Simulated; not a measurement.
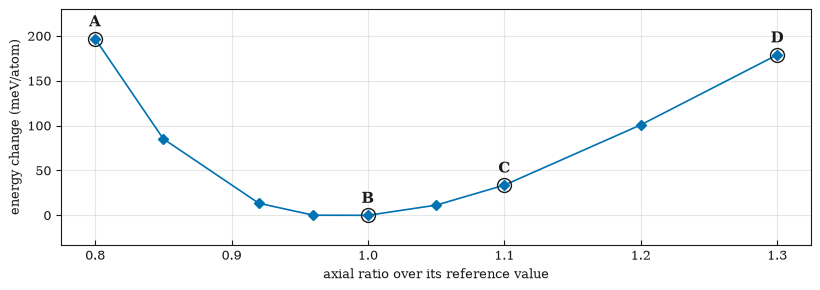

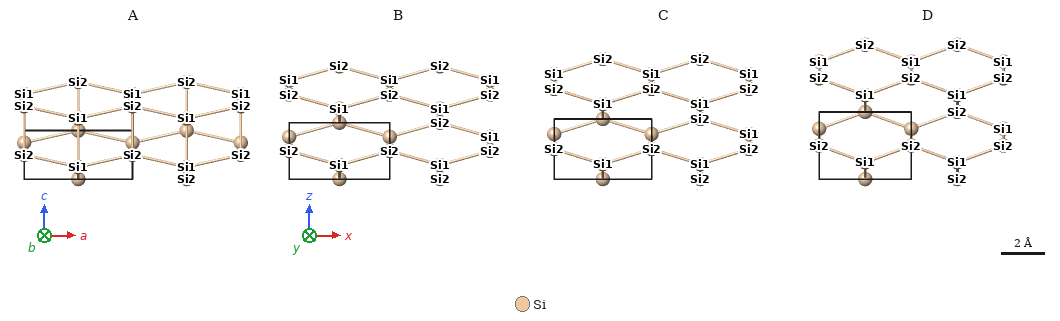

Crystalline Si (I4_1/amd): the ratio of the cell's length along z to its lengths across, counted as 1 for the reference, is changed at fixed volume (a c/a path), with the atoms kept at their fractional coordinates. x, y and z are the Cartesian axes of the input. The lettered frames are marked on the plot. A ball-and-stick model of the conventional cell (2 times the calculation's cell), repeated 2 × 1 × 2 with one cell outlined, seen along the b axis. Lengths and directions refer to the drawn axes.

Theory: DFT LDA, scalar-relativistic, plane waves, PAW. Set-up: plane-wave cutoff 420 eV; k-point mesh 22 × 22 × 22; occupations gaussian; smearing width 0.15 eV; no spin polarisation. Energies (free energies at the smearing named) are counted from the cell as listed in its source, which wasn't relaxed.

Q: Describe the profile.

A: The lowest computed point lies at the relative ratio 1.00 (0.0 meV/atom). The unrelaxed reference is under a pressure of −0.8 GPa. The distortion keeps the space group I4_1/amd. At the relative ratio 1.30 the cell of the drawing goes a 4.743 → 4.346 Å, b 4.743 → 4.346 Å, c 2.659 → 3.167 Å.

Run times: 9 of the runs behind this (LDA single point; inputs of 2 atoms) needed 28 to 40 s of wall time each (median 32 s), on one thread of AMD EPYC (Zen 3). Launch command: `dft run input.yaml --threads 1 --pin off --max-ram 2560MiB --backend cpu --events-out ev --progress --plain --runs-dir out`. The hosts were shared, so the times are rough. The program was a development build.
